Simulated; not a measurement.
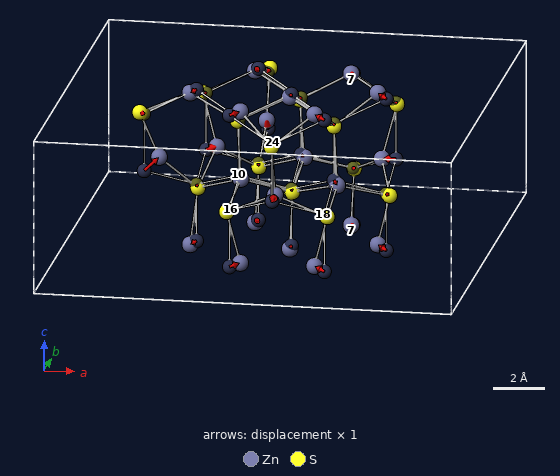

A relaxation of a wire of composition ZnS. The starting structure is drawn faded, the final one solid; red arrows show the displacements, at their true length.

Style: ball-and-stick. Shown: the cell of the calculation, with the vacuum cut short (origin shifted), from a free direction.

Case: wire along [0 0 1], 30 atoms a period.

Level of theory: DFT PBE, scalar-relativistic, plane waves, PAW.

Input file:
```yaml
crystal:
  lattice:
    - [18.6, 0.0, 0.0]
    - [0.0, 19.3, 0.0]
    - [0.0, 0.0, 6.305333401]
  atoms:
    - { symbol: Zn, position: [0.4483132667, 0.2986868555, 0.0052197925], spin: 0.3 }
    - { symbol: Zn, position: [0.3449398001, 0.4712409794, 0.0052197925], spin: 0.3 }
    - { symbol: Zn, position: [0.6550601999, 0.2986868555, 0.0052197925], spin: 0.3 }
    - { symbol: Zn, position: [0.5516867333, 0.4712409794, 0.0052197925], spin: 0.3 }
    - { symbol: Zn, position: [0.4483132667, 0.6437951032, 0.0052197925], spin: 0.3 }
    - { symbol: Zn, position: [0.7584336665, 0.4712409794, 0.0052197925], spin: 0.3 }
    - { symbol: Zn, position: [0.6550601999, 0.6437951032, 0.0052197925], spin: 0.3 }
    - { symbol: Zn, position: [0.2415663335, 0.4137229381, 0.5052197925], spin: 0.3 }
    - { symbol: Zn, position: [0.5516867333, 0.2411688142, 0.5052197925], spin: 0.3 }
    - { symbol: Zn, position: [0.4483132667, 0.4137229381, 0.5052197925], spin: 0.3 }
    - { symbol: Zn, position: [0.3449398001, 0.5862770619, 0.5052197925], spin: 0.3 }
    - { symbol: Zn, position: [0.6550601999, 0.4137229381, 0.5052197925], spin: 0.3 }
    - { symbol: Zn, position: [0.5516867333, 0.5862770619, 0.5052197925], spin: 0.3 }
    - { symbol: Zn, position: [0.4483132667, 0.7588311858, 0.5052197925], spin: 0.3 }
    - { symbol: Zn, position: [0.7584336665, 0.5862770619, 0.5052197925], spin: 0.3 }
    - { symbol: S, position: [0.4483132667, 0.2986868555, 0.3797802075], spin: 0.3 }
    - { symbol: S, position: [0.3449398001, 0.4712409794, 0.3797802075], spin: 0.3 }
    - { symbol: S, position: [0.6550601999, 0.2986868555, 0.3797802075], spin: 0.3 }
    - { symbol: S, position: [0.5516867333, 0.4712409794, 0.3797802075], spin: 0.3 }
    - { symbol: S, position: [0.4483132667, 0.6437951032, 0.3797802075], spin: 0.3 }
    - { symbol: S, position: [0.7584336665, 0.4712409794, 0.3797802075], spin: 0.3 }
    - { symbol: S, position: [0.6550601999, 0.6437951032, 0.3797802075], spin: 0.3 }
    - { symbol: S, position: [0.2415663335, 0.4137229381, 0.8797802075], spin: 0.3 }
    - { symbol: S, position: [0.5516867333, 0.2411688142, 0.8797802075], spin: 0.3 }
    - { symbol: S, position: [0.4483132667, 0.4137229381, 0.8797802075], spin: 0.3 }
    - { symbol: S, position: [0.3449398001, 0.5862770619, 0.8797802075], spin: 0.3 }
    - { symbol: S, position: [0.6550601999, 0.4137229381, 0.8797802075], spin: 0.3 }
    - { symbol: S, position: [0.5516867333, 0.5862770619, 0.8797802075], spin: 0.3 }
    - { symbol: S, position: [0.4483132667, 0.7588311858, 0.8797802075], spin: 0.3 }
    - { symbol: S, position: [0.7584336665, 0.5862770619, 0.8797802075], spin: 0.3 }
basis:
  ecutwfc: 420
kpoints:
  mp_grid: { grid: [1, 1, 5] }
hamiltonian:
  xc: pbe
scf:
  occupations: { method: gaussian, width: 0.05 }
  lower_state_search: "off"
output:
  forces: true
  stress: true
  eigenvalues: true
  populations: true
  write_density: true
  write_potential: true
  elf: true
  volumetric_format: npy
magnetization:
  spin_polarized: true
relax:
  adjacent_minimum: "off"
  f_tol: 0.02
  max_steps: 45
  cell: { fix: [a, b, alpha, beta, gamma], stress_tol: 0.03 }
```

Run as
```bash
dft run input.yaml --threads 4 --pin off --max-ram 11264MiB --backend cpu --events-out ev --progress --plain --runs-dir out
```

Q: Atoms of which element are displaced furthest, and by how much?

A: Zinc: up to 0.80 Å, against 0.22 Å for sulfur.

Q: What did the optimiser do to the structure, and how much energy did it gain?

A: The largest moves relative to the centre of the atoms, 0.80 Å, are those of Zn8 and Zn14. Largest moves by element: Zn 0.80 Å, S 0.22 Å. Along the periodic axis the drawn cell goes c 6.305 → 6.315 Å (+0.2 %). Near-neighbour distances that change, for instance: Zn14–S29 2.362 → 2.107 Å, Zn14–S20 2.357 → 2.202 Å, Zn11–S26 2.362 → 2.217 Å, Zn2–S25 2.357 → 2.497 Å. Bond angles that change, for instance: S20–Zn14–S29 109.6° → 154.0°, Zn2–S23–Zn8 109.6° → 80.8°, Zn1–S24–Zn3 109.3° → 82.6°. After 7 accepted moves (8 points after the start) the energy has fallen by 5.612 eV per cell of the calculation. Largest force component: 1.9 eV/Å at the start, 0.01 eV/Å at the end. The SCF was repeated once at an unchanged geometry on a basis and grid sized afresh for the cell, which shifted the energy by 0.3 meV per cell of the calculation at most. The program noted that the starting moments weren't kept. Cost: 20 min on 4 threads of Intel(R) Xeon(R) Platinum 8259CL CPU @ 2.50GHz (Skylake/Cascade Lake), on a shared host, peak memory 7.3 GiB.
